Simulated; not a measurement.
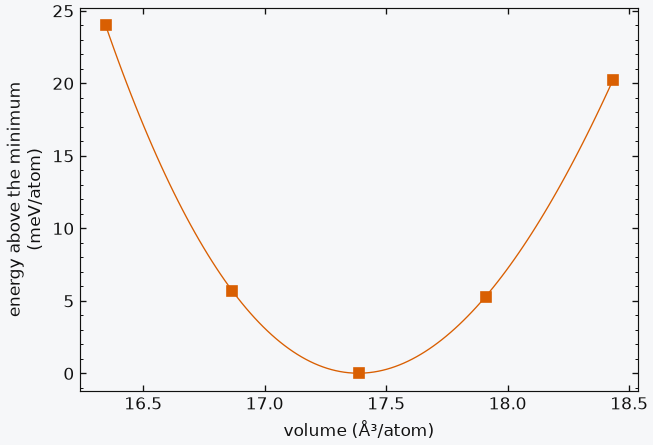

The plot gives the computed energy above the minimum against volume.

Computed with an electronic-structure code: third-order Birch-Murnaghan fit to density functional energies at scaled volumes of the given relaxed cell, shape and atoms relaxed at each volume (as far as symmetry leaves them free); energies count from the fitted minimum; plane waves with PAW datasets, Γ-centred k mesh. Level: PBE, no spin polarisation.

### For which of these solids was it computed?
A. Ti, P6_3/mmc (No. 194)
B. K, Im-3m (No. 229)
C. Cu, Fm-3m (No. 225)

A, Ti: energy above the minimum from 0.0 meV/atom to 24.0 meV/atom, V0 17.39 Å³/atom, B0 112 GPa. The others give: K, energy above the minimum from 0.0 meV/atom to 3.4 meV/atom, V0 73.74 Å³/atom, B0 3.59 GPa; Cu, energy above the minimum from 0.0 meV/atom to 21.4 meV/atom, V0 11.96 Å³/atom, B0 141 GPa.

Run times: 15 of the runs behind this needed 2.3 to 26 s of wall time each (median 3.1 s), on 1 to 4 threads of various Arm Neoverse and Intel Xeon processors. The hosts were shared with other jobs. The program was a development build.
